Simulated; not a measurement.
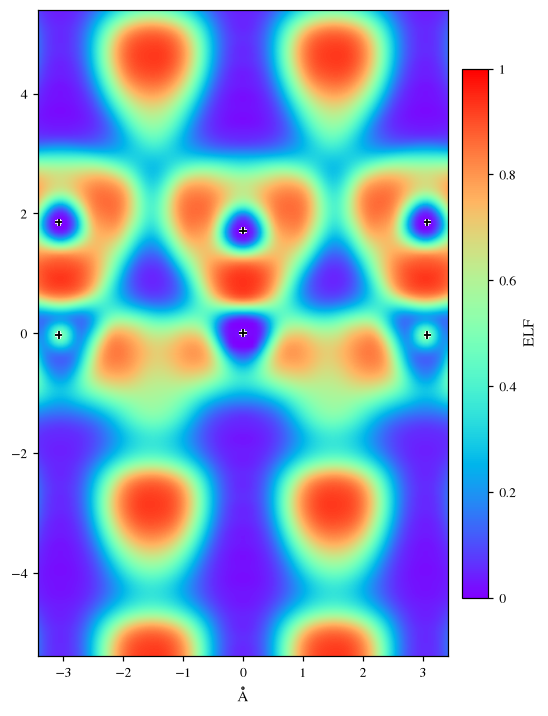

The ELF on a plane through atoms (crosses mark nuclei in the plane).

Theory: DFT PBEsol, scalar-relativistic, plane waves, PAW.

Candidates:
A. Si15BC16 (cell with a defect), a = 6.16 Å, b = 6.16 Å, c = 10.08 Å, α = 90.00°, β = 90.00°, γ = 120.00°. The program warned that a starting moment wasn't kept; spin-polarised, but the moments vanished.
B. Co, a = 2.63 Å, b = 2.63 Å, c = 3.65 Å, α = 90.00°, β = 90.00°, γ = 120.00°. Space group P-3m1; a cell that goes back to a database of computed crystals (as listed there, or changed since), not necessarily the ambient phase; not relaxed (largest force 0.8 eV/Å); computed pressure about −5 GPa in this cell; spin-polarised.

Which candidate gave the map?

Candidate A: Si15BC16 on the (010) plane of the calculation cell, which holds B, Si and C. B–C (1.71 Å): the ELF peaks at about 0.95 between the atoms. Si–C (1.88 Å): the ELF peaks at about 0.95 between the atoms.

Wall time of the runs: PBEsol relaxation (32 atoms), 63 s on 4 threads of AMD EPYC (Zen 3); PBEsol single point (2 atoms), 68 s on one thread of Intel Xeon at 2.7 GHz. The times give a sense of scale, and aren't a controlled comparison. The hosts were shared with other jobs. The program was a development build.
